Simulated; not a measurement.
## Ra (space group Im-3m, No. 229): the states at the Fermi level

```
Ra
1.0
    -2.57400    2.57400    2.57400
     2.57400   -2.57400    2.57400
     2.57400    2.57400   -2.57400
Ra
1
Direct
  0.00000 0.00000 0.00000
```

Theory: DFT PBEsol, scalar-relativistic, plane waves, PAW; levels and slopes on a dense k mesh at the converged density. No spin polarisation. k mesh for the levels: 32×32×32. The geometry was not relaxed.

## 1. The sheets

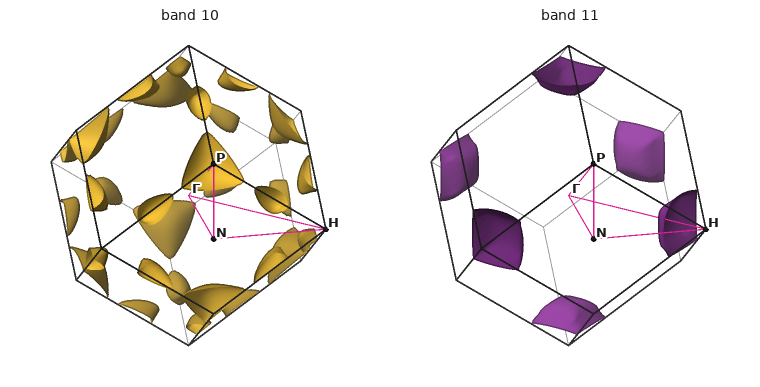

The figure shows the computed Fermi surface of this crystal. Each panel holds one band. The brighter face of a sheet looks towards empty states.

**What does each sheet look like, and where are the electron and hole pockets?**

Two bands cross the Fermi level; this is a three-dimensional metal.

Band 10: two hole pockets centred at P (each 1.5 % of the zone) and eight hole pockets on the P–H line (each 0.26 % of the zone).
Band 11: one electron pocket centred at H (5.1 % of the zone).
A pocket cut by a face of the zone is counted once with the part on the opposite face.

**What does the calculation give for N(E_F) and the Drude plasma frequency?**

The density of states at the Fermi level is 0.98 states/eV per primitive cell. The intraband plasma frequency is 2.7 eV in all directions.

## 2. Speeds

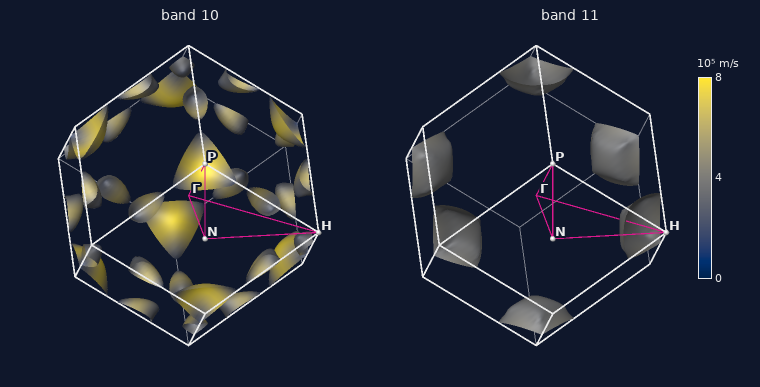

Fermi surface of this crystal, coloured by the Fermi speed.

**Give the range and mean of the Fermi speed for each band.**

Band 10: 2.6 to 7.4 × 10⁵ m/s over most of the sheet, 4.6 × 10⁵ m/s on average over states. Band 11: 3.5 to 4.1 × 10⁵ m/s over most of the sheet, 3.8 × 10⁵ m/s on average over states.

**Which of these bands adds most to the density of states at the Fermi level?**

Band 10, with 0.61 of 0.98 states/eV per cell.

## 3. Cuts and bands

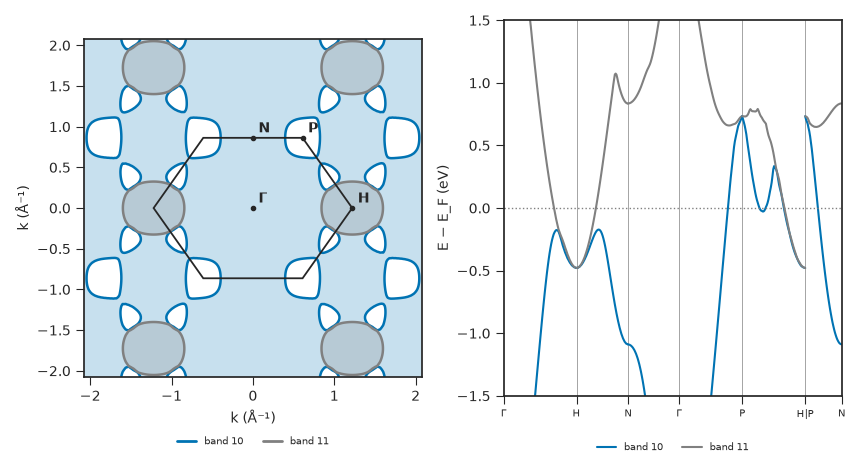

This crystal: cut through the Fermi surface in the plane through Γ, H and P, filled states shaded, and the bands that cross the Fermi level.

**For each band, read its level at the labelled points (eV from the Fermi level).**

```json
{"band": "band 10", "Γ": "below", "H": "−0.48", "P": "+0.73", "N": "−1.09"}
{"band": "band 11", "Γ": "above", "H": "−0.48", "P": "+0.73", "N": "+0.83"}
```

Negative values are filled states; "above" and "below" lie outside the plotted window.

Spin-orbit coupling is left out; with Ra it can split, shift or remove sheets. Necks and pockets thinner than about two mesh steps aren't resolved, so separate pockets may in truth be joined.

Time for the whole run: 40 s on 1 thread of Intel(R) Xeon(R) Platinum 8259CL CPU @ 2.50GHz (Skylake/Cascade Lake), on a shared host, peak memory 0.8 GiB.
